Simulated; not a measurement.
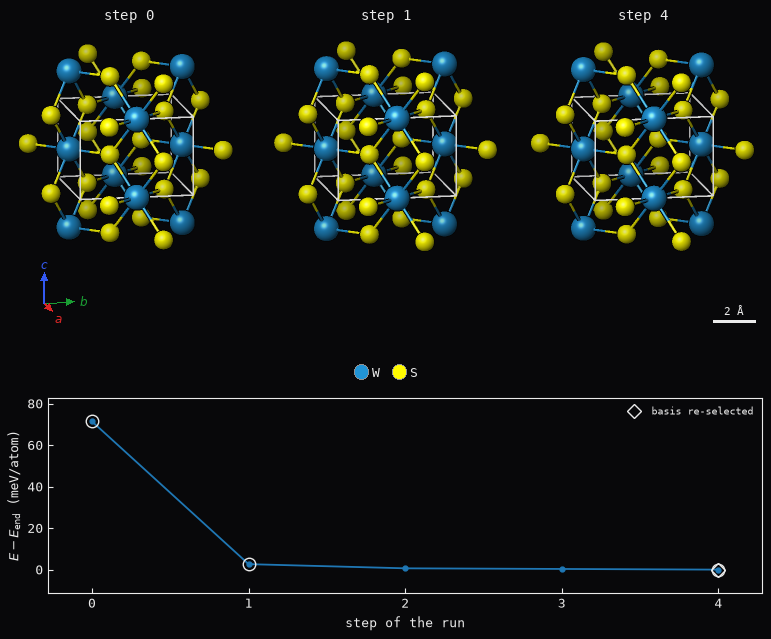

Frames of a relaxation of crystalline WS₂ (a generated structure, set up in P4_2/mnm) (coarse preliminary run), marked on the history of the run. The picture is a ball-and-stick view of the cell of the calculation, reduced to other axes, seen slightly off an axis. Lengths and directions refer to the drawn axes.

Case: O → S on all its sites, cell and atoms relaxed.

Theory: DFT PBE+U, scalar-relativistic, plane waves, PAW. Set-up: plane-wave cutoff 420 eV; k-point mesh 6 × 6 × 6; occupations gaussian; smearing width 0.1 eV; U W 6.2 eV; collinear spin; cell and atoms relaxed; force threshold 0.05 eV/Å; at most 60 steps.

Question: Describe the path.

Answer: Over 3 accepted moves (4 points after the start) the energy falls by 71.4 meV per atom. The largest force component goes from 0.44 to 0.0044 eV/Å. Pressure: 11.28 GPa at the start and 0.04 GPa at the end. The SCF was repeated once at an unchanged geometry on a basis and grid sized afresh for the cell, which shifted the energy by 0.3 meV per atom at most. The largest moves relative to the cell, 0.031 Å, are those of S atoms. W stays in place. The volume changes by +10.3 %, with a 5.507 → 5.737 Å (+4.2 %), b 5.507 → 5.738 Å (+4.2 %), c 3.806 → 3.866 Å (+1.6 %). Some distances before and after: S–W 2.353 → 2.482 Å, S–W 2.449 → 2.494 Å. The space group stays P4_2/mnm (No. 136). The run took 5.5 min on 1 thread of Intel(R) Xeon(R) Processor @ 2.70GHz, on a shared host, peak memory 1.1 GiB. Energy changes below include the shifts from bases selected anew. From step 0 to 1: S atoms move most (0.02 Å), volume +11.3 %, energy −68.8 meV per atom. From step 1 to 4: volume −0.9 %, energy −2.6 meV per atom.

| step | E − E(0), meV/atom | largest force component, eV/Å | pressure, GPa | volume, Å³/atom | note |
| --- | --- | --- | --- | --- | --- |
| 0 | 0.00 | 0.4437 | 11.28 | 19.236 |  |
| 1 | -68.76 | 0.1769 | -1.02 | 21.405 |  |
| 2 | -70.77 | 0.0488 | -0.22 | 21.241 |  |
| 3 | -71.08 | 0.0044 | 0.03 | 21.213 |  |
| 4 | -71.40 | 0.0044 | 0.04 | 21.213 | same geometry, new basis |
